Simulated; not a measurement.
## Geometry relaxation, with input and output: Cu₁₀N (part 3 of 3)

The same run, continued: Cu₁₀N (slab, 11 atoms in the cell); DFT LDA, scalar-relativistic, plane waves, PAW, no spin polarisation; cutoff 420 eV, 8×8×1 k-mesh, Gaussian smearing of 0.1 eV. The structure derives from an entry of the Crystallography Open Database. The input holds or restrains some coordinates.

Geometry of the input (Å; fractional positions):
```
3.5186  0.0000  0.0000
0.0000  3.5186  0.0000
0.0000  0.0000  26.0373
Cu 0.0000  0.5000  0.3265
Cu 0.5000  0.0000  0.3265
Cu 0.5000  0.5000  0.3940
Cu 0.0000  0.0000  0.3940
Cu 0.0000  0.5000  0.4614
Cu 0.5000  0.0000  0.4614
Cu 0.5000  0.5000  0.5289
Cu 0.0000  0.0000  0.5289
Cu 0.0000  0.5000  0.5939
Cu 0.5000  0.0000  0.5939
N  0.5000  0.0000  0.6722
```

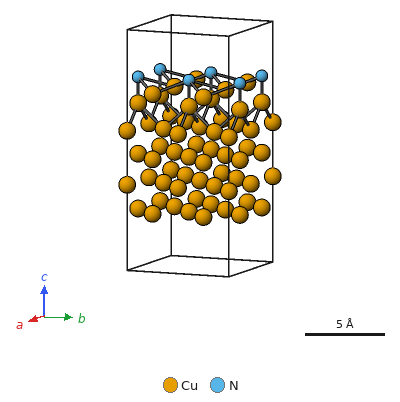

Fig. 1: The geometry at step 6 of the log (ball-and-stick view of the 2 × 2 repeat of the cell, with the vacuum cut short, seen slightly off an axis).

Output, continued:
```
  k-point 14: bands = ["-109.8046", "-109.3743", "-109.2995", "-109.2995", "-109.2490", "-109.1719", "-109.1719", "-108.8390", "-108.8244", "-108.2319", "-67.9328", "-67.4449", "-67.4449", "-67.2162", "-67.2162", "-67.2116", "-67.1751", "-67.1466", "-67.1146", "-67.1146", "-67.0777", "-67.0726", "-67.0708", "-67.0675", "-67.0542", "-67.0542", "-66.9945", "-66.9901", "-66.9680", "-66.9680", "-66.9182", "-66.7155", "-66.7155", "-66.6303", "-66.6303", "-66.6240", "-66.6132", "-66.0878", "-66.0878", "-66.0141", "-10.1805", "-2.8335", "-2.8222", "-2.7934", "-2.7934", "-2.4860", "-2.4860", "-1.9917", "-1.9845", "-1.7549", "-1.6364", "-1.6364", "-1.5158", "-1.0360", "-0.8872", "-0.8872", "-0.8751", "-0.8557", "-0.7456", "-0.7456", "-0.7180", "-0.5846", "-0.5846", "-0.5435", "-0.5198", "-0.5198", "-0.4939", "-0.4460", "-0.3655", "-0.2734", "-0.1231", "-0.1231", "0.0736", "0.0838", "0.2169", "0.2708", "0.2708", "0.5783", "0.5783", "0.6272", "0.6958", "0.6958", "0.7026", "0.7278", "0.8111", "0.9201", "0.9397", "0.9840", "0.9990", "0.9990", "1.0980", "1.1729", "1.1729", "1.6018", "2.1356", "2.1356", "2.2522", "2.3425", "2.4148", "2.5793", "2.5858", "2.5858", "5.0133", "5.0133", "5.0699", "6.1432", "6.1894", "8.2473", "8.3748", "8.3748", "8.7301", "10.2260", "10.7765", "10.7765", "10.8600", "12.3500", "12.3500"]
--- Relaxed structure (10 steps of the walk, 10 accepted, 0 SCFs on fresh bases) ---
  F+E_penalty+E_count = -65924.20737549 eV   max|allowed force component| = 2.316e-3 eV/Å
  atoms:
    - { symbol: Cu, position: [0.0, 0.5, 0.3264550412000001] }
    - { symbol: Cu, position: [0.5, 0.0, 0.3264550412000001] }
    - { symbol: Cu, position: [0.5, 0.5, 0.39402428280000007] }
    - { symbol: Cu, position: [0.0, 0.0, 0.39402428280000007] }
    - { symbol: Cu, position: [-2.8345925386196917e-19, 0.5, 0.46119828392320616] }
    - { symbol: Cu, position: [0.5, 0.0, 0.4624100298971992] }
    - { symbol: Cu, position: [0.5, 0.5, 0.5284301760980917] }
    - { symbol: Cu, position: [-7.226134945650602e-19, 0.0, 0.5284301760980917] }
    - { symbol: Cu, position: [6.456114075892633e-17, 0.5, 0.6387843504459877] }
    - { symbol: Cu, position: [0.5, 1.3683774464704104e-35, 0.5898801767698083] }
    - { symbol: N, position: [0.5, -5.473509785881642e-35, 0.655518396295266] }
```

Trajectory as extended XYZ (Å, eV, eV/Å), 10 frames, from step=1 to step=10:
```
11
Lattice="3.5186 0.0000 0.0000 0.0000 3.5186 0.0000 0.0000 0.0000 26.0373" Properties=species:S:1:pos:R:3:forces:R:3 step=1 energy=-65922.83108
Cu    0.0000    1.7593    8.5000    0.0000   0.0000   0.2534
Cu    1.7593    0.0000    8.5000    0.0000   0.0000   0.2392
Cu    1.7593    1.7593   10.2593    0.0000   0.0000  -0.2888
Cu    0.0000    0.0000   10.2593    0.0000   0.0000  -0.2888
Cu    0.0000    1.7593   12.0135    0.0000   0.0000   0.0472
Cu    1.7593    0.0000   12.0135    0.0000   0.0000   0.0185
Cu    1.7593    1.7593   13.7720    0.0000   0.0000  -0.2252
Cu    0.0000    0.0000   13.7720    0.0000   0.0000  -0.2252
Cu    0.0000    1.7593   15.4630    0.0000   0.0000   0.9097
Cu    1.7593    0.0000   15.4630    0.0000   0.0000   3.0232
N     1.7593    0.0000   17.5030    0.0000   0.0000  -3.4620
11
Lattice="3.5186 0.0000 0.0000 0.0000 3.5186 0.0000 0.0000 0.0000 26.0373" Properties=species:S:1:pos:R:3:forces:R:3 step=2 energy=-65923.50961
Cu    0.0000    1.7593    8.5000    0.0000   0.0000   0.2522
Cu    1.7593    0.0000    8.5000    0.0000   0.0000   0.2537
Cu    1.7593    1.7593   10.2593    0.0000   0.0000  -0.2692
Cu    0.0000    0.0000   10.2593    0.0000   0.0000  -0.2692
Cu    0.0000    1.7593   12.0195    0.0000   0.0000   0.0317
Cu    1.7593    0.0000   12.0186    0.0000   0.0000   0.0771
Cu    1.7593    1.7593   13.7810    0.0000   0.0000  -0.2261
Cu    0.0000    0.0000   13.7810    0.0000   0.0000  -0.2261
Cu    0.0000    1.7593   15.5166    0.0000   0.0000   0.7950
Cu    1.7593    0.0000   15.4614    0.0000   0.0000   2.4853
N     1.7593    0.0000   17.3092    0.0000   0.0000  -2.9033
11
Lattice="3.5186 0.0000 0.0000 0.0000 3.5186 0.0000 0.0000 0.0000 26.0373" Properties=species:S:1:pos:R:3:forces:R:3 step=3 energy=-65923.74324
Cu    0.0000    1.7593    8.5000    0.0000   0.0000   0.2417
Cu    1.7593    0.0000    8.5000    0.0000   0.0000   0.2590
Cu    1.7593    1.7593   10.2593    0.0000   0.0000  -0.2374
Cu    0.0000    0.0000   10.2593    0.0000   0.0000  -0.2374
Cu    0.0000    1.7593   12.0252    0.0000   0.0000   0.0547
Cu    1.7593    0.0000   12.0289    0.0000   0.0000   0.0972
Cu    1.7593    1.7593   13.7931    0.0000   0.0000  -0.0347
Cu    0.0000    0.0000   13.7931    0.0000   0.0000  -0.0347
Cu    0.0000    1.7593   15.5942    0.0000   0.0000   0.5173
Cu    1.7593    0.0000   15.5335    0.0000   0.0000  -3.3244
N     1.7593    0.0000   17.1144    0.0000   0.0000   2.7025
11
Lattice="3.5186 0.0000 0.0000 0.0000 3.5186 0.0000 0.0000 0.0000 26.0373" Properties=species:S:1:pos:R:3:forces:R:3 step=4 energy=-65923.98442
Cu    0.0000    1.7593    8.5000    0.0000   0.0000   0.2591
Cu    1.7593    0.0000    8.5000    0.0000   0.0000   0.2882
Cu    1.7593    1.7593   10.2593    0.0000   0.0000  -0.2594
Cu    0.0000    0.0000   10.2593    0.0000   0.0000  -0.2594
Cu    0.0000    1.7593   12.0107    0.0000   0.0000   0.0192
Cu    1.7593    0.0000   12.0425    0.0000   0.0000  -0.1027
Cu    1.7593    1.7593   13.7622    0.0000   0.0000   0.1868
Cu    0.0000    0.0000   13.7622    0.0000   0.0000   0.1868
Cu    0.0000    1.7593   15.7942    0.0000   0.0000   0.3194
Cu    1.7593    0.0000   15.4219    0.0000   0.0000  -0.2594
N     1.7593    0.0000   17.1001    0.0000   0.0000  -0.3770
11
Lattice="3.5186 0.0000 0.0000 0.0000 3.5186 0.0000 0.0000 0.0000 26.0373" Properties=species:S:1:pos:R:3:forces:R:3 step=5 energy=-65924.05736
Cu    0.0000    1.7593    8.5000    0.0000   0.0000   0.2684
Cu    1.7593    0.0000    8.5000    0.0000   0.0000   0.3037
Cu    1.7593    1.7593   10.2593    0.0000   0.0000  -0.2583
Cu    0.0000    0.0000   10.2593    0.0000   0.0000  -0.2583
Cu    0.0000    1.7593   12.0162    0.0000   0.0000   0.0263
Cu    1.7593    0.0000   12.0404    0.0000   0.0000   0.0431
Cu    1.7593    1.7593   13.7836    0.0000   0.0000  -0.5201
Cu    0.0000    0.0000   13.7836    0.0000   0.0000  -0.5201
Cu    0.0000    1.7593   15.9901    0.0000   0.0000   0.3323
Cu    1.7593    0.0000   15.2572    0.0000   0.0000   1.0820
N     1.7593    0.0000   16.9537    0.0000   0.0000  -0.4994
11
Lattice="3.5186 0.0000 0.0000 0.0000 3.5186 0.0000 0.0000 0.0000 26.0373" Properties=species:S:1:pos:R:3:forces:R:3 step=6 energy=-65924.14688
Cu    0.0000    1.7593    8.5000    0.0000   0.0000   0.2617
Cu    1.7593    0.0000    8.5000    0.0000   0.0000   0.3027
Cu    1.7593    1.7593   10.2593    0.0000   0.0000  -0.3603
Cu    0.0000    0.0000   10.2593    0.0000   0.0000  -0.3603
Cu    0.0000    1.7593   11.9965    0.0000   0.0000  -0.0543
Cu    1.7593    0.0000   12.0194    0.0000   0.0000  -0.0128
Cu    1.7593    1.7593   13.7249    0.0000   0.0000  -0.1027
Cu    0.0000    0.0000   13.7249    0.0000   0.0000  -0.1027
Cu    0.0000    1.7593   16.1850    0.0000   0.0000   0.2238
Cu    1.7593    0.0000   15.2531    0.0000   0.0000   0.3393
N     1.7593    0.0000   16.9437    0.0000   0.0000  -0.1344
11
Lattice="3.5186 0.0000 0.0000 0.0000 3.5186 0.0000 0.0000 0.0000 26.0373" Properties=species:S:1:pos:R:3:forces:R:3 step=7 energy=-65924.18577
Cu    0.0000    1.7593    8.5000    0.0000   0.0000   0.2548
Cu    1.7593    0.0000    8.5000    0.0000   0.0000   0.2985
Cu    1.7593    1.7593   10.2593    0.0000   0.0000  -0.3890
Cu    0.0000    0.0000   10.2593    0.0000   0.0000  -0.3890
Cu    0.0000    1.7593   11.9850    0.0000   0.0000   0.0679
Cu    1.7593    0.0000   12.0174    0.0000   0.0000   0.0413
Cu    1.7593    1.7593   13.7275    0.0000   0.0000  -0.0816
Cu    0.0000    0.0000   13.7275    0.0000   0.0000  -0.0816
Cu    0.0000    1.7593   16.3802    0.0000   0.0000   0.1220
Cu    1.7593    0.0000   15.2812    0.0000   0.0000   0.0427
N     1.7593    0.0000   16.9729    0.0000   0.0000   0.1131
11
Lattice="3.5186 0.0000 0.0000 0.0000 3.5186 0.0000 0.0000 0.0000 26.0373" Properties=species:S:1:pos:R:3:forces:R:3 step=8 energy=-65924.20474
Cu    0.0000    1.7593    8.5000    0.0000   0.0000   0.2551
Cu    1.7593    0.0000    8.5000    0.0000   0.0000   0.3012
Cu    1.7593    1.7593   10.2593    0.0000   0.0000  -0.2748
Cu    0.0000    0.0000   10.2593    0.0000   0.0000  -0.2748
Cu    0.0000    1.7593   12.0127    0.0000   0.0000  -0.1048
Cu    1.7593    0.0000   12.0389    0.0000   0.0000  -0.0646
Cu    1.7593    1.7593   13.7449    0.0000   0.0000   0.0415
Cu    0.0000    0.0000   13.7449    0.0000   0.0000   0.0415
Cu    0.0000    1.7593   16.5756    0.0000   0.0000   0.0122
Cu    1.7593    0.0000   15.3332    0.0000   0.0000  -0.0882
N     1.7593    0.0000   17.0337    0.0000   0.0000   0.1551
11
Lattice="3.5186 0.0000 0.0000 0.0000 3.5186 0.0000 0.0000 0.0000 26.0373" Properties=species:S:1:pos:R:3:forces:R:3 step=9 energy=-65924.20728
Cu    0.0000    1.7593    8.5000    0.0000   0.0000   0.2551
Cu    1.7593    0.0000    8.5000    0.0000   0.0000   0.3016
Cu    1.7593    1.7593   10.2593    0.0000   0.0000  -0.2799
Cu    0.0000    0.0000   10.2593    0.0000   0.0000  -0.2799
Cu    0.0000    1.7593   12.0079    0.0000   0.0000   0.0050
Cu    1.7593    0.0000   12.0396    0.0000   0.0000   0.0038
Cu    1.7593    1.7593   13.7591    0.0000   0.0000   0.0044
Cu    0.0000    0.0000   13.7591    0.0000   0.0000   0.0044
Cu    0.0000    1.7593   16.6276    0.0000   0.0000   0.0121
Cu    1.7593    0.0000   15.3608    0.0000   0.0000   0.0253
N     1.7593    0.0000   17.0713    0.0000   0.0000  -0.0524
11
Lattice="3.5186 0.0000 0.0000 0.0000 3.5186 0.0000 0.0000 0.0000 26.0373" Properties=species:S:1:pos:R:3:forces:R:3 step=10 energy=-65924.20737
Cu    0.0000    1.7593    8.5000    0.0000   0.0000   0.2547
Cu    1.7593    0.0000    8.5000    0.0000   0.0000   0.3013
Cu    1.7593    1.7593   10.2593    0.0000   0.0000  -0.2783
Cu    0.0000    0.0000   10.2593    0.0000   0.0000  -0.2783
Cu    0.0000    1.7593   12.0083    0.0000   0.0000  -0.0005
Cu    1.7593    0.0000   12.0399    0.0000   0.0000   0.0001
Cu    1.7593    1.7593   13.7589    0.0000   0.0000   0.0003
Cu    0.0000    0.0000   13.7589    0.0000   0.0000   0.0003
Cu    0.0000    1.7593   16.6322    0.0000   0.0000   0.0009
Cu    1.7593    0.0000   15.3589    0.0000   0.0000   0.0016
N     1.7593    0.0000   17.0679    0.0000   0.0000  -0.0023
```

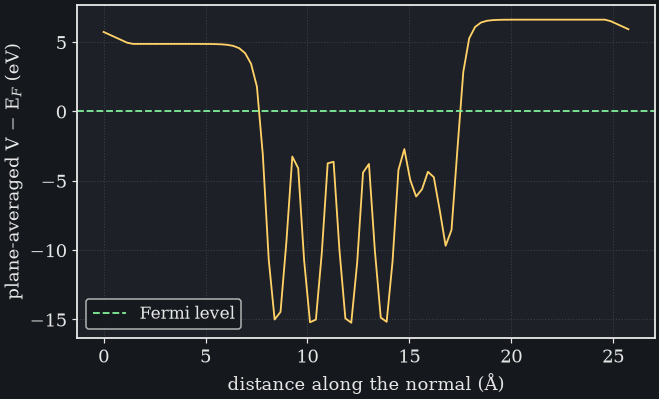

Fig. 2: Plane average of the electrostatic potential energy of an electron across the cell, from the Fermi level. The vacuum level lies 6.62 eV above the Fermi level on the upper side and 4.87 eV on the lower.

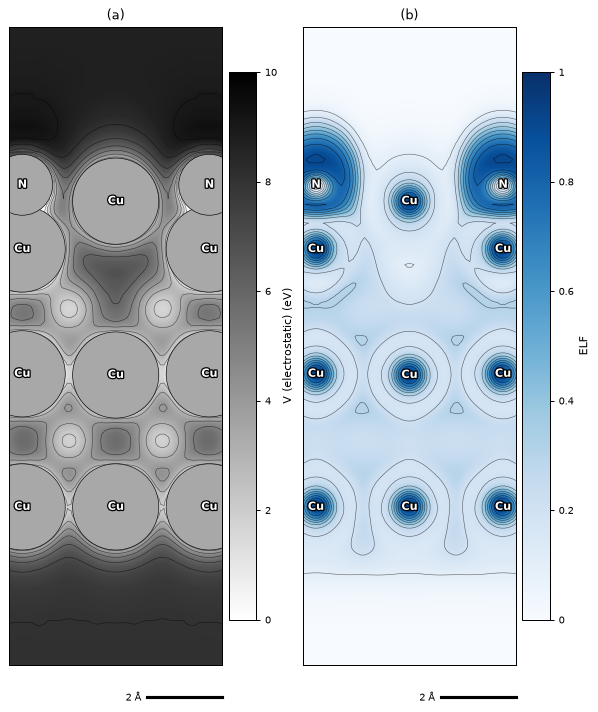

Fig. 3: (a) electrostatic potential (local pseudopotential plus Hartree) felt by an electron; (b) electron localisation function on the (11̄0) plane of the calculation cell, a cut from vacuum to vacuum. Grey discs, where drawn, cover atomic cores. The plane passes through Cu and N nuclei. Cu–N (1.71 Å): the ELF is about 0.35 at the midpoint; no shared pair; the contact is polar. Cu–Cu (2.49 Å): the ELF is about 0.25 at the midpoint; no localised pair between them. Cu–Cu (2.49 Å): the ELF is about 0.25 at the midpoint (no localised pair between them). The strong features right at Cu lie inside the PAW spheres (semicore, d or f shells) and say nothing about bonding. In a PAW calculation such maps are meaningful between the atoms, not at the nuclei.

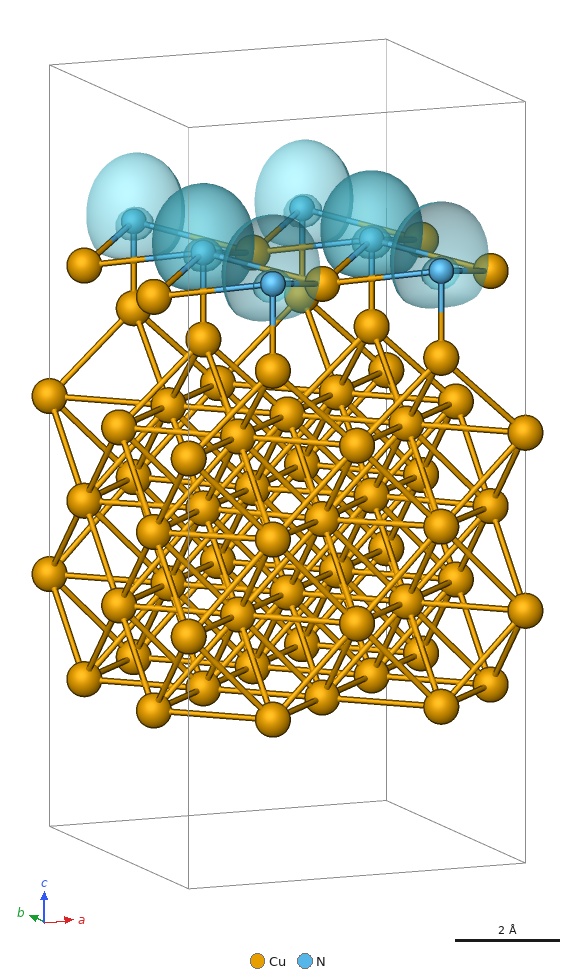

Fig. 4: Isosurface of the ELF at 0.6 (cyan), seen slightly off an axis. Only the valence region is drawn (cores and ρ < 0.01 e/Å³ removed). Sticks mark near contacts. Counts are for one cell; the picture repeats the cell along the surface.  Values along some short contacts: Cu–N (1.71 Å): the ELF is about 0.35 at the midpoint (a polar contact without a shared pair, in a metal). Cu–Cu (2.38 Å): the ELF is about 0.25 at the midpoint (no shared electron pair).

Key numbers:

```tsv
quantity	value
outcome	converged under the restraints of the input
electrons treated	195
free energy	−65924.2074 eV
work function, top face	6.62 eV
work function, bottom face	4.87 eV
Fermi energy	2.637 eV
gap on the k-point mesh	none (metallic)
final volume	322.36 Å³
work function (upper face)	6.62 eV
largest force (length of the vector) at the end, held atoms and coordinates included	0.301 eV/Å
hardware	2 threads of Intel Xeon @ 2.10GHz (Emerald Rapids), 189 GiB of memory available, shared host
wall time	10 min (CPU time 20 min)
peak memory	0.95 GiB
```

Remarks:

The program warns: the exchange-correlation potential is rough where the density is thin. The cell holds an odd number of electrons but the run has no spin polarisation.
